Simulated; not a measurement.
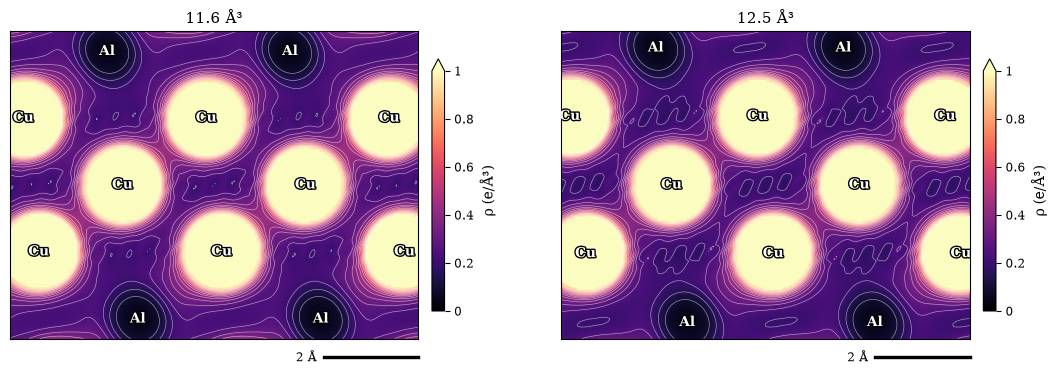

AlCu₃. The valence pseudo-density of cells scaled evenly to different volumes (given per atom above each panel), on the (011̄) plane of each (indices in the axes of the cell below), at one length scale and on one colour scale.

A point of a scan over the structure, not its minimum; a cell that goes back to a database of computed crystals (as listed there, or changed since), not necessarily the ambient phase; computed without spin polarisation; PAW files of the earlier set (soft_1).

Theory: DFT LDA, scalar-relativistic, plane waves, PAW.

In a PAW calculation such maps are meaningful between the atoms, not at the nuclei.

The largest cell:

```cif
data_structure
_symmetry_space_group_name_H-M 'P 1'
_symmetry_Int_Tables_number 1
_cell_length_a 3.9837
_cell_length_b 3.9837
_cell_length_c 3.9837
_cell_angle_alpha 65.411
_cell_angle_beta 65.411
_cell_angle_gamma 65.411
_cell_volume 49.97
loop_
_atom_site_label
_atom_site_type_symbol
_atom_site_fract_x
_atom_site_fract_y
_atom_site_fract_z
_atom_site_occupancy
Al1 Al 0.00000 0.00000 0.00000 1
Cu1 Cu 0.50000 0.50000 0.50000 1
Cu2 Cu 0.25000 0.25000 0.25000 1
Cu3 Cu 0.75000 0.75000 0.75000 1
```

| volume (Å³/atom) | Al–Cu contact in the plane (Å) | ρ at its midpoint (e/Å³) | pressure (GPa) | 
| --- | --- | --- | --- |
| 11.57 | 2.276 | 0.401 | 3.6 | 
| 12.03 | 2.306 | ? | ? | 
| 12.49 | 2.335 | 0.366 | −7.7 | 

### What values belong in the row with question marks?

Over the known rows ln ρ falls by 1.55 per Å of Al–Cu distance (the line through the two), which gives 0.383 e/Å³ at 2.306 Å; the calculation gives 0.383 e/Å³. For the pressure, a straight line in volume between the neighbouring rows gives −2.0 GPa; the calculation gives −2.7, lower because pressure rises ever faster on compression.

Timing: 3 timed runs behind this (LDA single point; inputs of 4 atoms) took 66 to 68 s of wall time each, on 2 threads of Arm Neoverse N1. Launch command: `dft run input.yaml --threads 2 --pin off --max-ram 4096MiB --backend cpu --events-out ev --progress --plain --runs-dir out`. The hosts were shared with other jobs. The program was a development build.
